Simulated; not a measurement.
Ga$_{7}$As$_{9}$ (cell with a defect)

Input file:

```
crystal:
  lattice:
    - [0.0, 5.7453846542, -5.7453846542]
    - [5.7453846542, 5.7453846542, 0.0]
    - [5.7453846542, 0.0, -5.7453846542]
  atoms:
    - { symbol: As, position: [0.4991165, 0.5011573012, 0.0031096711] }
    - { symbol: Ga, position: [0.5, 0.0, 0.0] }
    - { symbol: Ga, position: [1.0, 0.5, 0.0] }
    - { symbol: Ga, position: [1.0, 0.0, 0.0] }
    - { symbol: Ga, position: [0.5, 0.5, 0.5] }
    - { symbol: Ga, position: [0.5, 0.0, 0.5] }
    - { symbol: Ga, position: [1.0, 0.5, 0.5] }
    - { symbol: Ga, position: [1.0, 0.0, 0.5] }
    - { symbol: As, position: [0.3740794004, 0.3774014761, 0.3762633535] }
    - { symbol: As, position: [0.375, 0.875, 0.375] }
    - { symbol: As, position: [0.875, 0.375, 0.375] }
    - { symbol: As, position: [0.875, 0.875, 0.375] }
    - { symbol: As, position: [0.3904045054, 0.3630591601, 0.8649525698] }
    - { symbol: As, position: [0.3795348844, 0.8732463574, 0.875884409] }
    - { symbol: As, position: [0.8814795641, 0.3720999274, 0.8715215471] }
    - { symbol: As, position: [0.875, 0.875, 0.875] }
  host:
    lattice:
      - [0.0, 2.8726923271, 2.8726923271]
      - [2.8726923271, 0.0, 2.8726923271]
      - [2.8726923271, 2.8726923271, 0.0]
    atoms:
      - { symbol: Ga, position: [0.0, 0.0, 0.0] }
      - { symbol: As, position: [0.25, 0.25, 0.25] }
basis:
  ecutwfc: 420
  xc_grid: 2
kpoints:
  mp_grid: { grid: [3, 3, 3], shift: [0.0, 0.0, 0.0] }
hamiltonian:
  xc: pbe
scf:
  occupations: { method: gaussian, width: 0.02 }
output:
  forces: true
  stress: false
  eigenvalues: true
  charged_corrections: { defect_position: [0.5, 0.5, 0.0] }
  write_density: true
  write_potential: true
  elf: true
  volumetric_format: npy
relax:
  adjacent_minimum: "off"
  f_tol: 0.025
  max_steps: 45
```

Command:

```sh
dft run input.yaml --threads 2 --pin off --max-ram 5120MiB --backend cpu --events-out ev --progress --plain --runs-dir out
```

The fields are those of the relaxed geometry.

Computed with an electronic-structure code, DFT PBE, scalar-relativistic, plane waves, PAW.

Question: What can the converged valence pseudo-density and electron localisation function tell about the bonding?

Answer: Ga–As (2.48 Å): ρ is about 0.47 e/Å³ halfway; the ELF peaks at about 0.80 between the atoms.
As–As (2.58 Å): ρ at the midpoint is about 0.43 e/Å³; the ELF peaks at about 0.70 between the atoms.

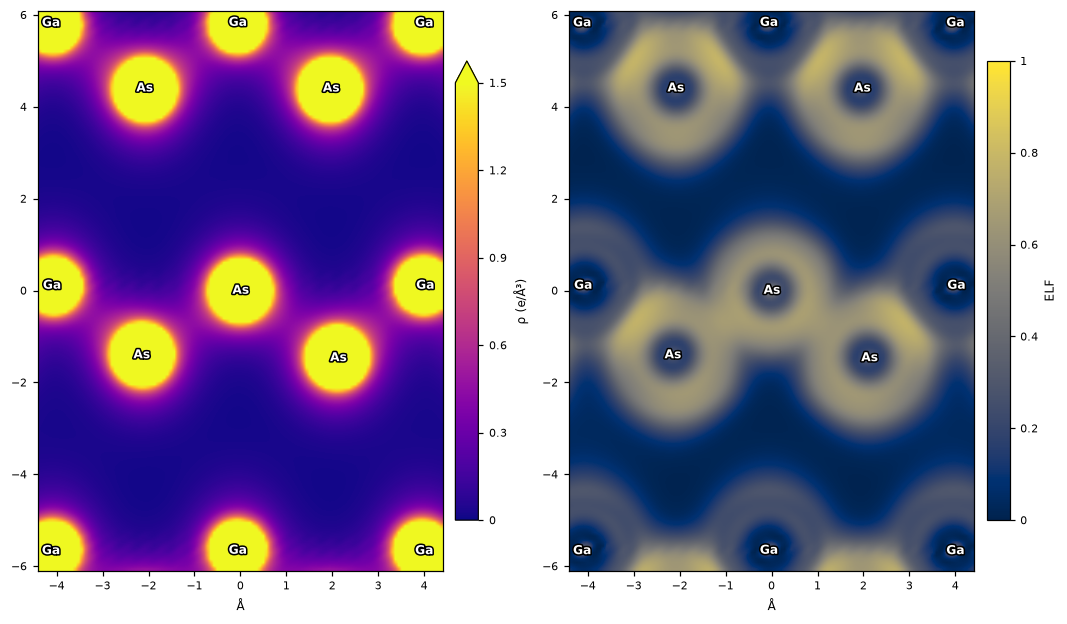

Computed valence pseudo-density and electron localisation function on the (11̄0) plane of the calculation cell, in this order. 

The density is the valence pseudo-density of a PAW calculation; it isn't the true density close to the nuclei.

Timing: a run of the PBE relaxation behind this (16 atoms in its input) took 4.6 min of wall time on 2 threads of Intel Xeon 6975P-C (Granite Rapids), with a peak memory of 1.4 GiB. The machine was shared, and the program was a development build.
